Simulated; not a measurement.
Input

```
crystal:
  lattice:
    - [-1.555901, 2.675003, 2.893313]
    - [1.555901, -2.675003, 2.893313]
    - [1.555901, 2.675003, -2.893313]
  atoms:
    - { symbol: Sb, position: [0.5, 0.5, 0.0] }
    - { symbol: Ga, position: [0.0, 0.0, 0.0] }
hamiltonian:
  xc: lda
  pseudopotentials: { kind: paw }
kpoints:
  mp_grid: { grid: [10, 10, 10] }
scf:
  occupations: { method: fermi_dirac, width: 0.05 }
output:
  forces: true
  stress: true
  eigenvalues: true
  write_density: true
  write_potential: true
  elf: true
  volumetric_format: npy
```

Launched as:

```sh
dft run input.yaml --threads 2 --pin off --max-ram 5632MiB --backend cpu --events-out ev --progress --plain --runs-dir out
```

Below, planes, directions and counts refer to the conventional cell (a = 3.11 Å, b = 5.35 Å, c = 5.79 Å, α = 90.00°, β = 90.00°, γ = 90.00°).

Space group Immm; a cell that goes back to a database of computed crystals (as listed there, or changed since), not necessarily the ambient phase; computed pressure about −5 GPa in this cell.

All numbers below come from an electronic-structure code, Kohn-Sham DFT of a periodic cell, LDA, built-in PAW.

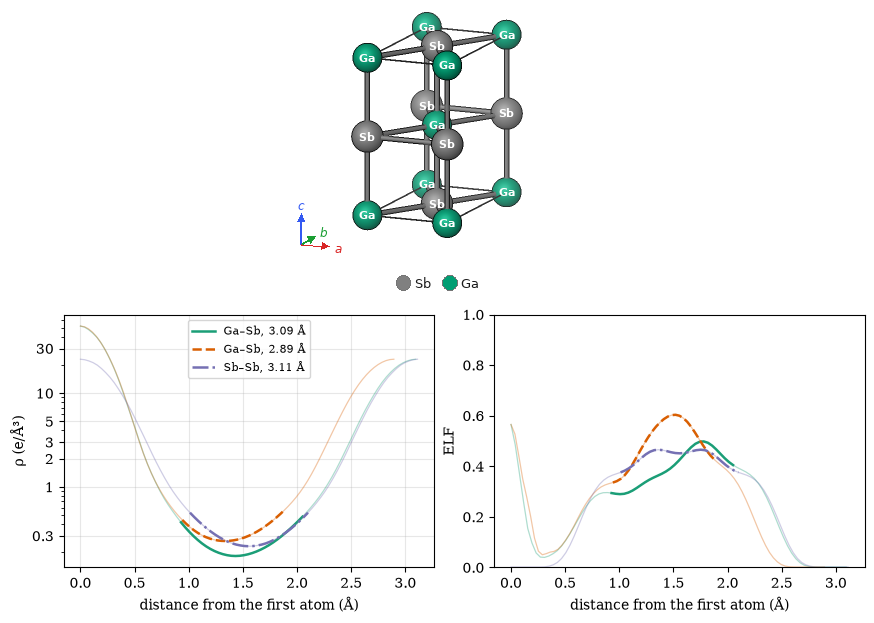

GaSb. Valence electron density and ELF along straight lines between neighbouring atoms. Thin, pale parts lie inside the atomic spheres. The structure is drawn too.

In a PAW calculation such maps are meaningful between the atoms, not at the nuclei.

What can be read from the curves?

Ga–Sb (3.09 Å): ρ is about 0.19 e/Å³ halfway; the ELF is about 0.40 at the midpoint (no shared electron pair shows on this line).
Ga–Sb (2.89 Å): ρ is about 0.27 e/Å³ halfway; the ELF peaks at about 0.60 between the atoms.
Sb–Sb (3.11 Å): ρ is about 0.23 e/Å³ halfway; the ELF is about 0.45 at the midpoint.

Time and hardware: the LDA single point behind this (2 atoms in its input) took 1.9 s on 2 threads of AMD EPYC 9R45 (Zen 5), with a peak memory of 0.47 GiB. The host was shared, and the program was a development build.
